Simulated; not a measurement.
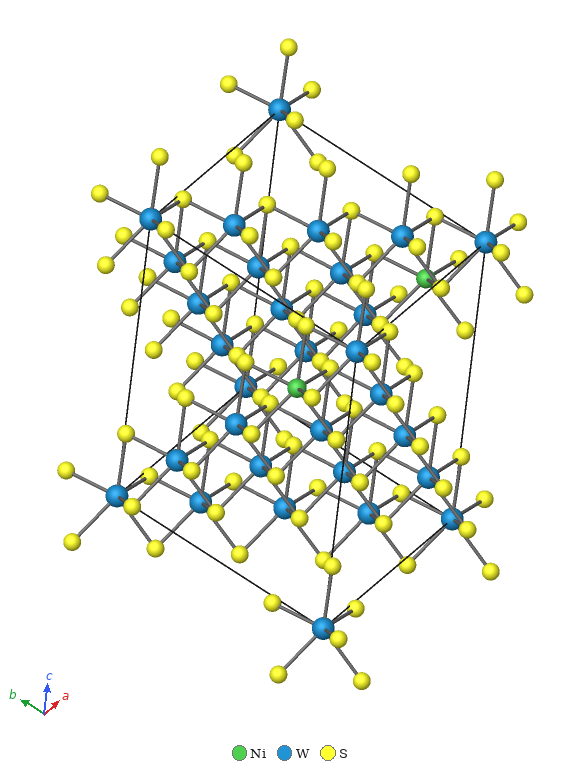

Ball-and-stick representation of a periodic structure, projected from a general direction. The simulation cell is outlined; an atom on or near a face, edge or corner is repeated at each equivalent position. Some atoms of the next cells are drawn as well. Cell: a = 10.491 Å, b = 10.491 Å, c = 10.491 Å, α = 74.85°, β = 74.85°, γ = 74.85°.

- It has the composition NiW$_{15}$S$_{32}$.
- Its lattice is rhombohedral (trigonal R), its space group R3m (No. 160).
- The cell holds 48 atoms (1 Ni, 15 W, 32 S), Z = 1.
- The coordination shell of Ni holds six S in a trigonal prismatic arrangement at about 2.4 Å. About every W there are six S in a trigonal prismatic arrangement at about 2.4 Å. Some metal-metal contacts may not be counted.
- The numbers of neighbours within bonding distance are S 3. Some metal-metal contacts may not be counted.
- The contacts within bonding distance build NiW15S32 layers parallel to (111).

Provenance: a structure listed in the Materials Project, repeated into a supercell with a point defect put in. The atoms were relaxed in a fixed cell with DFT PBE, scalar-relativistic, plane waves, PAW.

Time and hardware: the PBE relaxation behind this (48 atoms in its input) took 96 s on 4 threads of Intel Xeon Platinum 8488C (Sapphire Rapids), with a peak memory of 5 GiB. The command was `dft run input.yaml --threads 4 --pin off --max-ram 10240MiB --backend cpu --events-out ev --progress --plain --runs-dir out`. The host was shared with other jobs. The program was a development build.
